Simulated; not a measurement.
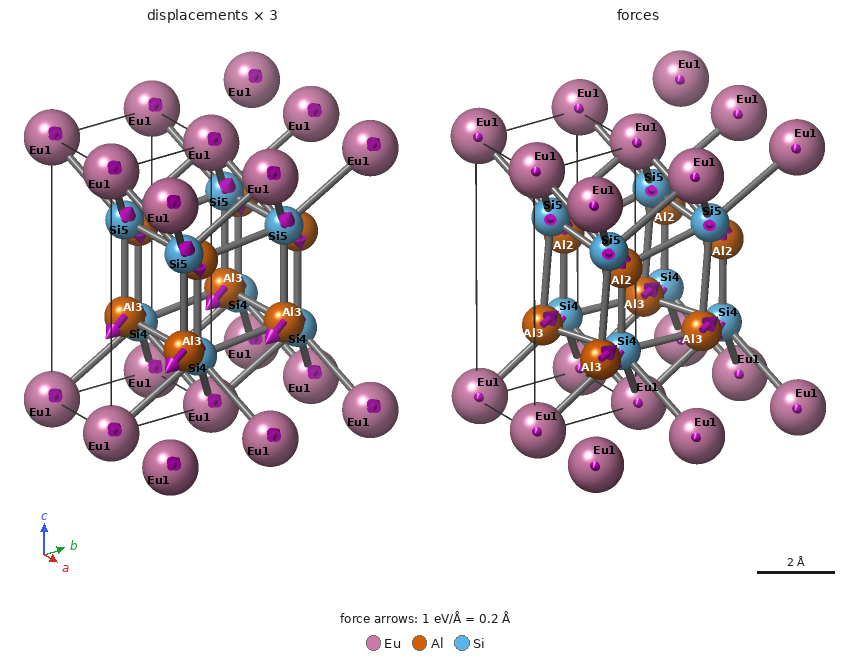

Left: a crystal of EuAl2Si2 (built on the EuAl2Si2-type type), with purple arrows for the displacements applied to it (without the part that the change of the cell carries along). Right: the displaced structure with the computed forces. Besides, the cell is strained by +1.5 % roughly along b, −0.3 % roughly along [3 2 −1], −0.9 % along [1 1 1] (volume +0.3 %). Style: ball-and-stick. Shown: the cell of the calculation, repeated 2 × 2 × 1 with one cell outlined, slightly off an axis.

The calculation used DFT PBE, scalar-relativistic, plane waves, PAW. Set-up: plane-wave cutoff 420 eV; k-point mesh 8 × 8 × 4; occupations gaussian; smearing width 0.05 eV; collinear spin.

> Where do the forces point?

Atoms are displaced by up to 0.31 Å (root mean square over those that move 0.22 Å) relative to the cell: Al3 0.31 Å along [0 −3 −1], Eu1 0.18 Å roughly along [−1 3 1], Si5 0.21 Å along [3 0 2]. No relaxation follows. The energy rises by 272 meV per atom. Pressure: 0.0 GPa before, 4.1 GPa after. The principal stresses (compression positive) are 7.9 GPa roughly along [3 3 1], 5.3 GPa roughly along [1 1 −1], −0.9 GPa along [2 −1 0]. The largest force is 3.8 eV/Å, on Si4, roughly along [0 −3 −2]. The forces mostly point back along the displacements (cosine −0.89). The absolute magnetisation stays at 7.06 μB per cell. Both are metals. Some distances before and after: Al–Si 2.524 → 2.201 to 2.875 Å, Al–Si 2.584 → 2.259 to 2.884 Å, Eu–Si 3.053 → 2.782 to 3.145 Å. The space group (tolerance 0.01 Å) goes from P-3m1 (No. 164) to P1 (No. 1).

Limits of the set-up: 4f states are treated without a Hubbard U.

Wall-clock times with 5 atoms in the input: PBE cell relaxation, 18 s; PBE single point, 28 s. They ran on 4 threads of Arm Neoverse V2. Launch command: `dft run input.yaml --threads 4 --pin off --max-ram 7168MiB --backend cpu --events-out ev --progress --plain --runs-dir out`. This isn't a like-for-like benchmark. The hosts were shared, and the program was a development build.
